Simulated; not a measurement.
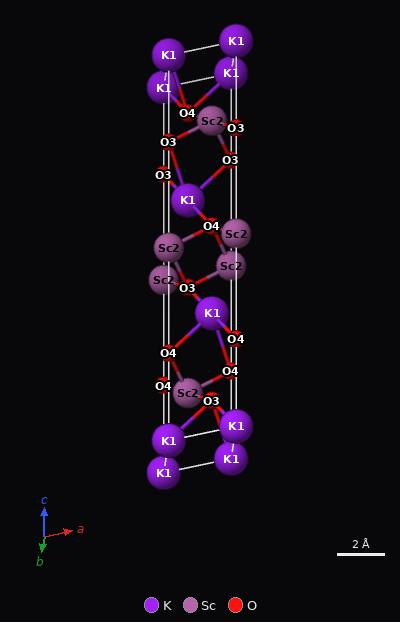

**Figure 1.** The input geometry of the first run (ball-and-stick view of the cell 3 times as large as that of the calculation, set on its symmetry axes, seen at an oblique angle; atoms are numbered from 1 in the order of the input).

## KScO2: one change and its effect

System: KScO2 (R-3m, 4 atoms in the cell).
Method of the first run: DFT PBE, scalar-relativistic, plane waves, PAW, no spin polarisation.

The structure derives from a Materials Project entry. Text and figures count atoms from 1; the logs count them from 0 in places.

Input, the first run:
```yaml
crystal:
  lattice:
    - [1.6106128469, 0.9298877607, 6.107812312]
    - [-1.6106128469, 0.9298877607, 6.107812312]
    - [0.0, -1.8597755215, 6.107812312]
  atoms:
    - { symbol: K, position: [0.0, 0.0, 0.0] }
    - { symbol: Sc, position: [0.5, 0.5, 0.5] }
    - { symbol: O, position: [0.77382971, 0.77382971, 0.77382971] }
    - { symbol: O, position: [0.22617029, 0.22617029, 0.22617029] }
basis:
  ecutwfc: 420
kpoints:
  mp_grid: { grid: [3, 3, 3] }
hamiltonian:
  xc: pbe
scf:
  occupations: { method: gaussian, width: 0.02 }
output:
  forces: true
  stress: true
  eigenvalues: true
```

Hardware: 2 threads of an Arm (aarch64) CPU, shared host.

Output, shortened to warnings, some set-up lines, iterations and results (the first run):
```
Basis set: ecut = 420 eV, 1071 PW (Γ), FFT grids on a1−a3, a2−a3, a3, exchange–correlation on 48×48×90 points (8 copies of the dense FFT grid, shifted against one another)
Symmetry: 12 space group operations
k-points: 6 of 27
Initial density: superposition of atomic densities (neutral atoms: chi_scale 0, normalization atom), corrected by the library's trained network
[...]
SCF iter   1: F=—  HF=-4814.472352 eV  |F-HF|=—  |Δ(HF+E_count)|=         —  Δρ=1.24e-3  dr2=7.45e-4  ethr=1.77e-3  ⟨swp⟩=5.8  Hψ=606  notcnv=0
SCF iter   2: F=—  HF=-4814.472217 eV  |F-HF|=—  |Δ(HF+E_count)|=   1.35e-4  Δρ=9.99e-4  dr2=4.24e-4  ethr=2.33e-6  ⟨swp⟩=2.0  Hψ=281  notcnv=0
SCF iter   3: F=—  HF=-4814.472207 eV  |F-HF|=—  |Δ(HF+E_count)|=   9.81e-6  Δρ=4.17e-4  dr2=8.79e-5  ethr=1.32e-6  ⟨swp⟩=2.0  Hψ=186  notcnv=0
SCF iter   4: F=—  HF=-4814.472265 eV  |F-HF|=—  |Δ(HF+E_count)|=   5.73e-5  Δρ=1.56e-4  dr2=1.76e-5  ethr=2.75e-7  ⟨swp⟩=2.3  Hψ=182  notcnv=0
SCF iter   5: F=—  HF=-4814.472271 eV  |F-HF|=—  |Δ(HF+E_count)|=   6.71e-6  Δρ=5.86e-5  dr2=1.89e-6  ethr=5.50e-8  ⟨swp⟩=2.2  Hψ=167  notcnv=0
SCF iter   6: F=-4814.472273 eV  HF=-4814.472272 eV  |F-HF|=2.99e-7  |Δ(HF+E_count)|=   1.08e-6  Δρ=1.85e-5  dr2=6.64e-8  ethr=3.13e-10  ⟨swp⟩=3.0  Hψ=470  notcnv=0
SCF 1 converged in 6 iterations: F = -4814.472273 eV  dr2 = 6.64e-8
SCF converged after 6 iterations
Free energy (F): -4814.472273 eV
Harris-Foulkes:  -4814.472272 eV  (|F-HF|=2.99e-7)
Internal energy: -4814.472273 eV  (E = F + TS)
E sigma→0 (E₀):  -4814.472273 eV
Fermi energy:    9.782237 eV
--- Per-component energies (eV) ---
  E_band       = -209.655836
  E_kinetic    = 871.214114
  E_local      = -1982.111608  (includes V_loc(G=0)·N_el)
  E_nonlocal   = 186.938055
  E_hartree    = 708.181557
  E_xc         = -391.457274
  E_vxc        = -488.200280  (∫ρ·V_xc dr)
  E_paw        = -2051.906302  (= ΣΔE_a)
  E_vpaw       = -213.859445  (= ΣTr[D̂ρ^β])
  E_aug_tail   = 0.004935  (compensation charges beyond the density's cutoff)
  E_ewald      = -2155.335751
  E_smearing   = -0.000000  (= −TS)
  E_closure    = 0.000000  (closes the sum)
  Σ components = -4814.472273   (vs F -4814.472273, Δ=0.00e0)
--- Forces (eV/Å), atoms counted from 1 ---
  atom   1  K     -0.00000000     0.00000000     0.00000000
  atom   2  Sc     0.00000000     0.00000000    -0.00000000
  atom   3  O     -0.00000000     0.00000000    -0.00925654
  atom   4  O      0.00000000    -0.00000000     0.00925654
  max |Σ_I F_I| component: 4.85e-29 eV/Å
--- Stress (GPa, compression-positive) ---
        2.306412       0.000000      -0.000000
        0.000000       2.306412       0.000000
       -0.000000       0.000000       1.768491
  P = ⅓ Tr σ = 2.1271 GPa (21.271 kbar)
```

The input of the second run differs as follows (lines with − go, lines with + come):
```diff
-  mp_grid: { grid: [3, 3, 3] }
+  mp_grid: { grid: [12, 12, 12] }
```

How does the second run compare with the first run?

The free energy of the second run is 8.9 meV per atom lower, which measures how much it depends on this numerical setting. The gap on the mesh goes from 4.02 to 3.67 eV. The number of SCF iterations is the same. The irreducible k-points go from 6 to 189.

Output, shortened to warnings, some set-up lines, iterations and results (the second run):
```
Basis set: ecut = 420 eV, 1071 PW (Γ), FFT grids on a1−a3, a2−a3, a3, exchange–correlation on 48×48×90 points (8 copies of the dense FFT grid, shifted against one another)
Symmetry: 12 space group operations
k-points: 189 of 1728
Initial density: superposition of atomic densities (neutral atoms: chi_scale 0, normalization atom), corrected by the library's trained network
[...]
SCF iter   1: F=—  HF=-4814.508185 eV  |F-HF|=—  |Δ(HF+E_count)|=         —  Δρ=1.36e-3  dr2=6.14e-4  ethr=1.77e-3  ⟨swp⟩=5.9  Hψ=19287  notcnv=0
SCF iter   2: F=—  HF=-4814.507664 eV  |F-HF|=—  |Δ(HF+E_count)|=   5.20e-4  Δρ=7.86e-4  dr2=2.86e-4  ethr=1.92e-6  ⟨swp⟩=2.0  Hψ=8793  notcnv=0
SCF iter   3: F=—  HF=-4814.507694 eV  |F-HF|=—  |Δ(HF+E_count)|=   2.98e-5  Δρ=4.70e-4  dr2=9.51e-5  ethr=8.94e-7  ⟨swp⟩=2.0  Hψ=6334  notcnv=0  defer=1
SCF iter   4: F=—  HF=-4814.507738 eV  |F-HF|=—  |Δ(HF+E_count)|=   4.39e-5  Δρ=1.15e-4  dr2=6.71e-6  ethr=2.97e-7  ⟨swp⟩=2.0  Hψ=4912  notcnv=0
SCF iter   5: F=—  HF=-4814.507743 eV  |F-HF|=—  |Δ(HF+E_count)|=   5.33e-6  Δρ=4.02e-5  dr2=3.71e-7  ethr=2.10e-8  ⟨swp⟩=2.1  Hψ=5055  notcnv=0
SCF iter   6: F=-4814.507745 eV  HF=-4814.507745 eV  |F-HF|=2.11e-7  |Δ(HF+E_count)|=   1.33e-6  Δρ=1.37e-5  dr2=2.58e-8  ethr=3.13e-10  ⟨swp⟩=5.0  Hψ=16076  notcnv=0
SCF 1 converged in 6 iterations: F = -4814.507745 eV  dr2 = 2.58e-8
SCF converged after 6 iterations
Free energy (F): -4814.507745 eV
Harris-Foulkes:  -4814.507745 eV  (|F-HF|=2.11e-7)
Internal energy: -4814.507745 eV  (E = F + TS)
E sigma→0 (E₀):  -4814.507745 eV
Fermi energy:    9.587469 eV
--- Per-component energies (eV) ---
  E_band       = -209.845145
  E_kinetic    = 871.070783
  E_local      = -1981.911275  (includes V_loc(G=0)·N_el)
  E_nonlocal   = 186.968382
  E_hartree    = 708.023751
  E_xc         = -391.443478
  E_vxc        = -488.183804  (∫ρ·V_xc dr)
  E_paw        = -2051.885088  (= ΣΔE_a)
  E_vpaw       = -213.842213  (= ΣTr[D̂ρ^β])
  E_aug_tail   = 0.004931  (compensation charges beyond the density's cutoff)
  E_ewald      = -2155.335751
  E_smearing   = -0.000000  (= −TS)
  E_closure    = -0.000000  (closes the sum)
  Σ components = -4814.507745   (vs F -4814.507745, Δ=0.00e0)
--- Forces (eV/Å), atoms counted from 1 ---
  atom   1  K     -0.00000000     0.00000000     0.00000000
  atom   2  Sc     0.00000000     0.00000000    -0.00000000
  atom   3  O     -0.00000000     0.00000000    -0.02009663
  atom   4  O      0.00000000    -0.00000000     0.02009663
  max |Σ_I F_I| component: 7.23e-20 eV/Å
--- Stress (GPa, compression-positive) ---
        2.107303       0.000000      -0.000000
        0.000000       2.107303       0.000000
       -0.000000       0.000000       1.866778
  P = ⅓ Tr σ = 2.0271 GPa (20.271 kbar)
```

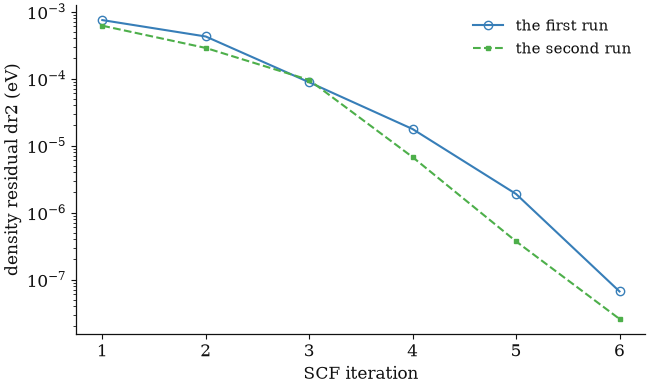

**Figure 2.** Convergence of the two runs: density residual dr2 against the SCF iteration. The first run takes 6 iterations in all, and the second run takes 6.

The two runs side by side:

```csv
quantity,the first run,the second run
outcome,converged,converged
free energy per atom (eV),−1203.6181,−1203.6269
gap on the mesh (eV),4.02,3.67
pressure (GPa),2.13,2.03
largest force (eV/Å),0.009,0.020
SCF iterations,6,6
irreducible k-points,6,189
plane waves at Γ,1071,1071
wall time (shared host),0.55 s,5.2 s
```

For the first run: The k-point mesh may be coarse for a cell of this size, so the results may not be converged.
